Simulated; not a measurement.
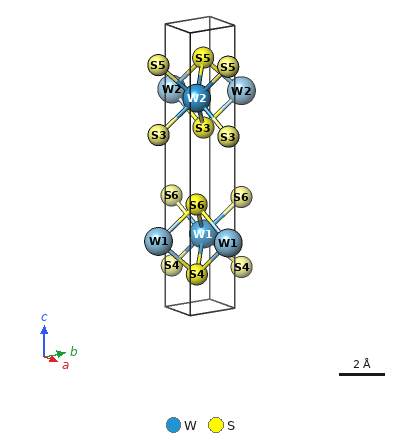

The structure as given in the input (ball-and-stick view of the cell of the calculation, seen slightly off an axis; neighbours outside the cell are drawn fainter; atoms are numbered from 1 in the order of the input). Near neighbours in the crystal (not all of them lie inside the picture): W has 6 S at 2.39 to 2.41 Å; S has 3 W at 2.39 to 2.41 Å.

# Two runs on WS2

System: WS2 (C2/c, 6 atoms in the cell).
Method of run A: DFT, PBEsol, plane waves, PAW, no spin polarisation.

The structure derives from an entry of the Crystallography Open Database. Text and figures count atoms from 1; the logs count them from 0 in places.

### The input, run A
```yaml
crystal:
  lattice:
    - [3.1461313781, 0.0, 0.0]
    - [-1.5730656891, 2.7246296971, 0.0]
    - [0.0, 0.0, 12.6917314098]
  atoms:
    - { symbol: W, position: [0.3333333333, 0.6666666667, 0.25] }
    - { symbol: W, position: [0.6666666667, 0.3333333333, 0.75] }
    - { symbol: S, position: [0.3381010935, 0.6666666667, 0.626489117] }
    - { symbol: S, position: [0.6714344269, 0.3333333333, 0.126489117] }
    - { symbol: S, position: [0.3285655731, 0.6666666667, 0.873510883] }
    - { symbol: S, position: [0.6618989065, 0.3333333333, 0.373510883] }
basis:
  ecutwfc: 420
kpoints:
  mp_grid: { grid: [12, 12, 2] }
hamiltonian:
  xc: pbesol
scf:
  occupations: { method: gaussian, width: 0.05 }
  convergence: { dr2_threshold: 1.0e-09 }
  mixing: { algorithm: msr1, beta: 0.1, ndim: 4 }
output:
  forces: true
  eigenvalues: true
  stress: true
```

Command:
```bash
dft run input.yaml --threads 2 --pin off --max-ram 5120MiB --backend cpu --events-out ev --progress --plain --runs-dir out
```

Hardware: 2 threads of Intel Xeon (Sapphire Rapids), 32 GiB of memory available, shared host.

### Output, shortened to warnings, some set-up lines, iterations and results (run A)
```
Warning: output.stress: scf.convergence.dr2_threshold = 1e-9 eV is looser than the 6e-10 eV advised for a printed stress (1e-10 eV for each atom of the cell: 6). What an SCF threshold leaves in a stress goes as its square root, and in the free energy as the threshold itself, and one threshold admits the most on a small cell: of the crystals measured, under no hybrid functional and no lock of the …
Basis set: ecut = 420 eV, 2107 PW (Γ), exchange–correlation on 48×48×180 points (8 copies of the dense FFT grid, shifted against one another)
Symmetry: 4 space group operations
k-points: 86 of 288
Initial density: superposition of atomic densities (neutral atoms: chi_scale 0, normalization atom), corrected by the library's trained network
[...]
SCF iter   1: F=—  HF=-24058.172200 eV  |F-HF|=—  |Δ(HF+E_count)|=         —  Δρ=8.67e-3  dr2=1.50e-1  ethr=1.77e-3  ⟨swp⟩=6.2  Hψ=12803  notcnv=0
SCF iter   2: F=—  HF=-24058.164034 eV  |F-HF|=—  |Δ(HF+E_count)|=   8.17e-3  Δρ=7.30e-3  dr2=9.90e-2  ethr=2.88e-4  ⟨swp⟩=1.2  Hψ=3479  notcnv=0
SCF iter   3: F=—  HF=-24058.154293 eV  |F-HF|=—  |Δ(HF+E_count)|=   9.74e-3  Δρ=2.25e-3  dr2=3.56e-3  ethr=1.90e-4  ⟨swp⟩=2.2  Hψ=4000  notcnv=0
SCF iter   4: F=—  HF=-24058.155001 eV  |F-HF|=—  |Δ(HF+E_count)|=   7.08e-4  Δρ=1.05e-3  dr2=7.69e-4  ethr=6.84e-6  ⟨swp⟩=2.0  Hψ=3890  notcnv=0
SCF iter   5: F=—  HF=-24058.155249 eV  |F-HF|=—  |Δ(HF+E_count)|=   2.48e-4  Δρ=1.61e-4  dr2=2.74e-5  ethr=1.48e-6  ⟨swp⟩=2.0  Hψ=4011  notcnv=0
SCF iter   6: F=—  HF=-24058.155228 eV  |F-HF|=—  |Δ(HF+E_count)|=   2.13e-5  Δρ=2.81e-5  dr2=2.49e-6  ethr=5.27e-8  ⟨swp⟩=2.1  Hψ=3950  notcnv=0
SCF iter   7: F=—  HF=-24058.155228 eV  |F-HF|=—  |Δ(HF+E_count)|=   2.93e-7  Δρ=1.13e-5  dr2=3.85e-7  ethr=4.79e-9  ⟨swp⟩=2.0  Hψ=3998  notcnv=0  defer=48
SCF iter   8: F=—  HF=-24058.155228 eV  |F-HF|=—  |Δ(HF+E_count)|=   2.09e-7  Δρ=5.91e-6  dr2=9.12e-8  ethr=7.41e-10  ⟨swp⟩=2.0  Hψ=3930  notcnv=0  defer=48
SCF iter   9: F=—  HF=-24058.155228 eV  |F-HF|=—  |Δ(HF+E_count)|=   1.23e-8  Δρ=1.39e-6  dr2=3.01e-9  ethr=1.75e-10  ⟨swp⟩=2.0  Hψ=3607  notcnv=0  defer=48
SCF iter  10: F=-24058.155228 eV  HF=-24058.155228 eV  |F-HF|=1.60e-10  |Δ(HF+E_count)|=   2.98e-9  Δρ=4.02e-7  dr2=2.18e-10  ethr=1.92e-12  ⟨swp⟩=9.8  Hψ=11877  notcnv=0
SCF 1 converged in 10 iterations: F = -24058.155228 eV  dr2 = 2.18e-10
SCF converged after 10 iterations
Free energy (F): -24058.155228 eV
Harris-Foulkes:  -24058.155228 eV  (|F-HF|=1.60e-10)
Internal energy: -24058.155228 eV  (E = F + TS)
E sigma→0 (E₀):  -24058.155228 eV
Fermi energy:    11.680209 eV
--- Per-component energies (eV) ---
  E_band       = -397.146186
  E_kinetic    = 1333.972477
  E_local      = -3770.480736  (includes V_loc(G=0)·N_el)
  E_nonlocal   = 120.664204
  E_hartree    = 1511.864836
  E_xc         = -917.562527
  E_vxc        = -830.186779  (∫ρ·V_xc dr)
  E_paw        = -19209.061972  (= ΣΔE_a)
  E_vpaw       = -274.845376  (= ΣTr[D̂ρ^β])
  E_aug_tail   = -0.000132  (compensation charges beyond the density's cutoff)
  E_ewald      = -3128.242760
  E_core_change = 0.691382  (= ΣΔE_core)
  E_smearing   = -0.000000  (= −TS)
  E_closure    = 0.000000  (closes the sum)
  Σ components = -24058.155228   (vs F -24058.155228, Δ=0.00e0)
--- Forces (eV/Å), atoms counted from 1 ---
  atom   1  W     -0.00000000     0.00378495    -0.00000000
  atom   2  W      0.00000000    -0.00378495     0.00000000
  atom   3  S     -0.15439215     0.00191710    -0.00273413
  atom   4  S     -0.15439215    -0.00191710    -0.00273413
  atom   5  S      0.15439215     0.00191710     0.00273413
  atom   6  S      0.15439215    -0.00191710     0.00273413
  max |Σ_I F_I| component: 5.55e-17 eV/Å
--- Stress (GPa, compression-positive) ---
        0.010679       0.000000       1.391449
        0.000000       0.009572       0.000000
        1.391449       0.000000       0.036993
  P = ⅓ Tr σ = 0.0191 GPa (0.191 kbar)
```

For run B the input was changed thus:
```diff
-  convergence: { dr2_threshold: 1.0e-09 }
-  mixing: { algorithm: msr1, beta: 0.1, ndim: 4 }
```

Predict how the results change.

Both reach the same energy, so the change doesn't alter the result. The SCF takes 7 iterations against 10.

### Output, shortened to warnings, some set-up lines, iterations and results (run B)
```
Basis set: ecut = 420 eV, 2107 PW (Γ), exchange–correlation on 48×48×180 points (8 copies of the dense FFT grid, shifted against one another)
Symmetry: 4 space group operations
k-points: 86 of 288
Initial density: superposition of atomic densities (neutral atoms: chi_scale 0, normalization atom), corrected by the library's trained network
[...]
SCF iter   1: F=—  HF=-24058.172200 eV  |F-HF|=—  |Δ(HF+E_count)|=         —  Δρ=8.67e-3  dr2=1.50e-1  ethr=1.77e-3  ⟨swp⟩=6.2  Hψ=12803  notcnv=0
SCF iter   2: F=—  HF=-24058.153118 eV  |F-HF|=—  |Δ(HF+E_count)|=   1.91e-2  Δρ=3.18e-3  dr2=5.47e-3  ethr=2.88e-4  ⟨swp⟩=2.5  Hψ=4217  notcnv=0  defer=128
SCF iter   3: F=—  HF=-24058.154451 eV  |F-HF|=—  |Δ(HF+E_count)|=   1.33e-3  Δρ=1.78e-3  dr2=1.68e-3  ethr=1.05e-5  ⟨swp⟩=2.3  Hψ=3782  notcnv=0  defer=128
SCF iter   4: F=—  HF=-24058.155112 eV  |F-HF|=—  |Δ(HF+E_count)|=   6.62e-4  Δρ=7.26e-4  dr2=2.80e-4  ethr=3.23e-6  ⟨swp⟩=2.4  Hψ=4214  notcnv=0  defer=128
SCF iter   5: F=—  HF=-24058.155259 eV  |F-HF|=—  |Δ(HF+E_count)|=   1.46e-4  Δρ=1.53e-4  dr2=1.59e-5  ethr=5.38e-7  ⟨swp⟩=2.6  Hψ=4257  notcnv=0  defer=128
SCF iter   6: F=—  HF=-24058.155228 eV  |F-HF|=—  |Δ(HF+E_count)|=   3.08e-5  Δρ=1.73e-5  dr2=3.55e-7  ethr=3.06e-8  ⟨swp⟩=2.0  Hψ=3910  notcnv=0  defer=128
SCF iter   7: F=-24058.155228 eV  HF=-24058.155228 eV  |F-HF|=4.36e-9  |Δ(HF+E_count)|=   2.77e-7  Δρ=2.48e-6  dr2=7.84e-9  ethr=1.92e-10  ⟨swp⟩=9.9  Hψ=13759  notcnv=0
SCF 1 converged in 7 iterations: F = -24058.155228 eV  dr2 = 7.84e-9
SCF converged after 7 iterations
Free energy (F): -24058.155228 eV
Harris-Foulkes:  -24058.155228 eV  (|F-HF|=4.36e-9)
Internal energy: -24058.155228 eV  (E = F + TS)
E sigma→0 (E₀):  -24058.155228 eV
Fermi energy:    11.680224 eV
--- Per-component energies (eV) ---
  E_band       = -397.145501
  E_kinetic    = 1333.972635
  E_local      = -3770.482298  (includes V_loc(G=0)·N_el)
  E_nonlocal   = 120.664350
  E_hartree    = 1511.866224
  E_xc         = -917.562433
  E_vxc        = -830.186660  (∫ρ·V_xc dr)
  E_paw        = -19209.062195  (= ΣΔE_a)
  E_vpaw       = -274.845596  (= ΣTr[D̂ρ^β])
  E_aug_tail   = -0.000132  (compensation charges beyond the density's cutoff)
  E_ewald      = -3128.242760
  E_core_change = 0.691382  (= ΣΔE_core)
  E_smearing   = -0.000000  (= −TS)
  E_closure    = -0.000000  (closes the sum)
  Σ components = -24058.155228   (vs F -24058.155228, Δ=0.00e0)
--- Forces (eV/Å), atoms counted from 1 ---
  atom   1  W     -0.00000000     0.00378493    -0.00000000
  atom   2  W      0.00000000    -0.00378493     0.00000000
  atom   3  S     -0.15439170     0.00191708    -0.00272492
  atom   4  S     -0.15439170    -0.00191708    -0.00272492
  atom   5  S      0.15439170     0.00191708     0.00272492
  atom   6  S      0.15439170    -0.00191708     0.00272492
  max |Σ_I F_I| component: 4.34e-19 eV/Å
--- Stress (GPa, compression-positive) ---
        0.010658       0.000000       1.391446
        0.000000       0.009551       0.000000
        1.391446       0.000000       0.036892
  P = ⅓ Tr σ = 0.0190 GPa (0.190 kbar)
```

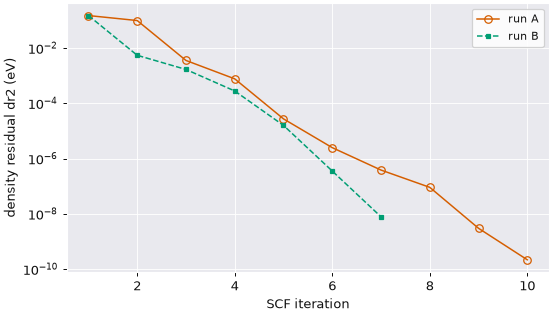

Convergence of the two runs: density residual dr2 against the SCF iteration. Run A takes 10 iterations in all, and run B takes 7.

### The two runs side by side

```csv
quantity,run A,run B
outcome,converged,converged
free energy per atom (eV),−4009.6925,−4009.6925
gap on the mesh (eV),1.10,1.10
pressure (GPa),0.02,0.02
largest force (eV/Å),0.154,0.154
SCF iterations,10,7
irreducible k-points,86,86
plane waves at Γ,2107,2107
wall time (shared host),6 s,5.3 s
```

For both runs: Spin–orbit coupling is left out, which matters for W. For run A: Warnings: the SCF threshold is looser than advised for the printed stress.
